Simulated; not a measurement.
Given this structure:

```cif
data_structure
_symmetry_space_group_name_H-M 'P 1'
_symmetry_Int_Tables_number 1
_cell_length_a 4.0361
_cell_length_b 4.0361
_cell_length_c 13.5921
_cell_angle_alpha 90.000
_cell_angle_beta 90.000
_cell_angle_gamma 90.000
_cell_volume 221.42
loop_
_atom_site_label
_atom_site_type_symbol
_atom_site_fract_x
_atom_site_fract_y
_atom_site_fract_z
_atom_site_occupancy
K1 K 0.00000 0.00000 0.35130 1
K2 K 0.50000 0.50000 0.14870 1
Mg1 Mg 0.00000 0.00000 0.00000 1
H1 H 0.00000 0.00000 0.14720 1
H2 H 0.50000 0.50000 0.35280 1
H3 H 0.00000 0.50000 0.00000 1
H4 H 0.50000 0.00000 0.00000 1
K3 K 0.50000 0.50000 0.85130 1
K4 K 0.00000 0.00000 0.64870 1
Mg2 Mg 0.50000 0.50000 0.50000 1
H5 H 0.50000 0.50000 0.64720 1
H6 H 0.00000 0.00000 0.85280 1
H7 H 0.50000 0.00000 0.50000 1
H8 H 0.00000 0.50000 0.50000 1
```

**Before looking at a picture, describe the arrangement of atoms.**

The stoichiometry is K$_{2}$MgH$_{4}$. The lattice is body-centred tetragonal and the space group I4/mmm (No. 139). In the cell are 4 K, 2 Mg, 8 H, which makes 2 formula units. Each K is bonded to nine H at 2.77 to 2.86 Å. Each Mg has six H in an octahedral arrangement at 2.00 to 2.02 Å. H takes two kinds of site: 4e with five K and one Mg in a distorted octahedral arrangement (2.77 to 2.85 Å to K, 2.00 Å to Mg); 4c with four K and two Mg in a distorted octahedral arrangement (2.86 Å to K, 2.02 Å to Mg). The bonds build a three-dimensional framework.

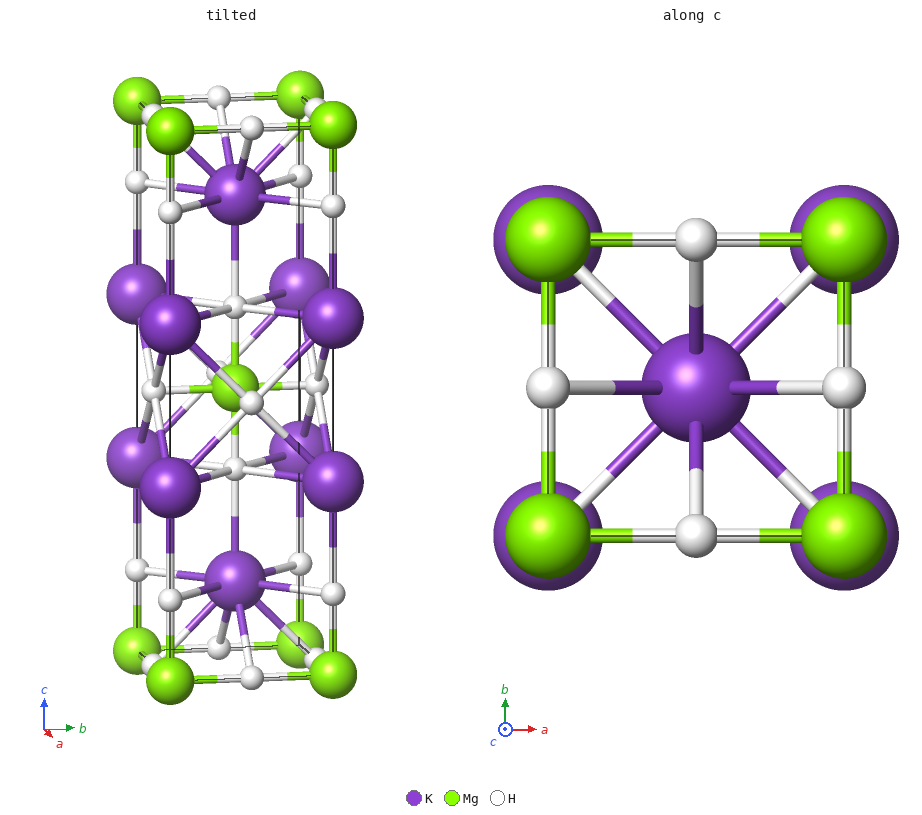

A ball-and-stick rendering, viewed slightly off an axis and along the c axis. The edges of the conventional unit cell are marked.

Its origin is a structure as deposited in the Crystallography Open Database. Earlier steps of the study may have refined or changed the cell and positions. It went into a calculation with the program.

The r2SCAN single point behind this (7 atoms in its input) took 7.4 s on one thread of Intel Xeon 6975P-C (Granite Rapids), with a peak memory of 0.61 GiB. Command: `dft run input.yaml --threads 1 --pin off --max-ram 2560MiB --backend cpu --events-out ev --progress --plain --runs-dir out`. The host was shared, so the time is rough. The program was a development build.
